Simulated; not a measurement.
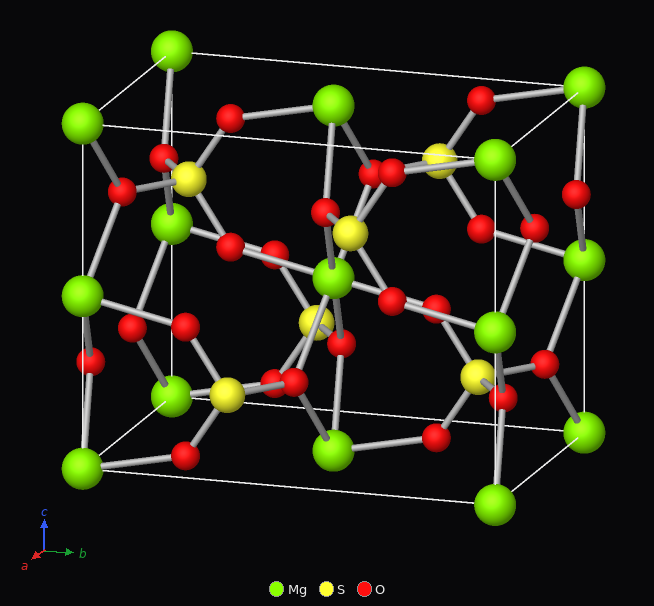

This ball-and-stick model is shown slightly off an axis. One conventional unit cell is outlined, and atoms on its boundary appear in each equivalent place. Cell: a = 5.23 Å, b = 7.96 Å, c = 6.57 Å, α = 90.00°, β = 90.00°, γ = 90.00°.

About the cell: it is a measured structure from the Crystallography Open Database, scaled to 103.4 % of the listed volume, and it is unrelaxed. A calculation with the program used it as input.

Give a description of the structure.

Its composition is MgSO$_{4}$. The structure has Cmcm (No. 63) symmetry and a base-centred orthorhombic lattice. Atoms per cell: 24 (4 Mg, 4 S, 16 O). Around each Mg lie six O in a distorted octahedral arrangement at about 2.0 to 2.2 Å. Each S atom is coordinated by four O in a tetrahedral arrangement at about 1.5 Å. O takes two kinds of site: 8f with one S and one Mg in a bent arrangement (about 1.5 Å to S, 2.0 Å to Mg); 8g with two Mg and one S (about 2.2 Å to Mg, 1.5 Å to S). The bonds build a three-dimensional framework.

The calculation: unnamed code, DFT, PAW plane waves, r2SCAN, with a 500 eV plane-wave basis, k-points about 0.24 Å⁻¹ apart, Fermi-Dirac smearing of 0.1 eV, no spin polarisation.

How large a gap does the method give, if there is one?

An insulator at this level, with a gap of 6.32 eV on the k-mesh.

State the Bader charges by element.

Mg +1.80 e; S +4.08 e; O -1.47 e.

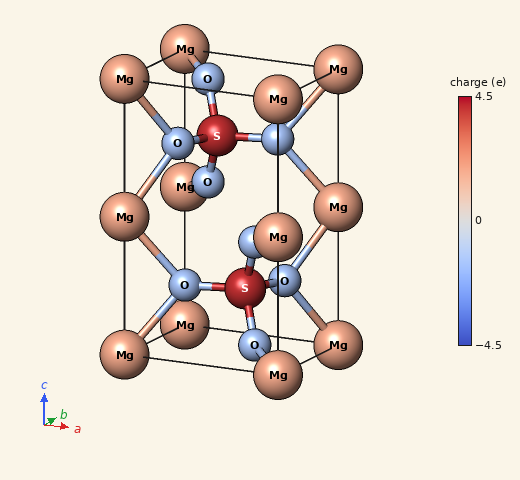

The atoms coloured by those charges. The run's cell of 12 atoms is drawn, so axes and origin can differ from the first picture.

Do the forces and the stress vanish for this geometry?

No. The largest force is 0.45 eV/Å, on O. The pressure is -4.1 GPa, so the cell would contract.

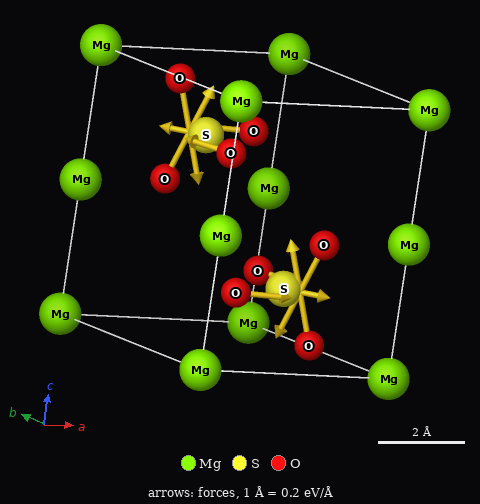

The forces as arrows. The run's cell of 12 atoms is drawn, so axes and origin can differ from the first picture.

Time and hardware: the run behind this (12 atoms in its input) needed 2.1 min of wall time on one thread of Intel Xeon 6975P-C (Granite Rapids), with a peak memory of 0.92 GiB. The command was `dft run input.yaml --threads 1 --pin off --max-ram 2560MiB --backend cpu --events-out ev --progress --plain --runs-dir out`. The host was shared with other jobs. The program was a development build.
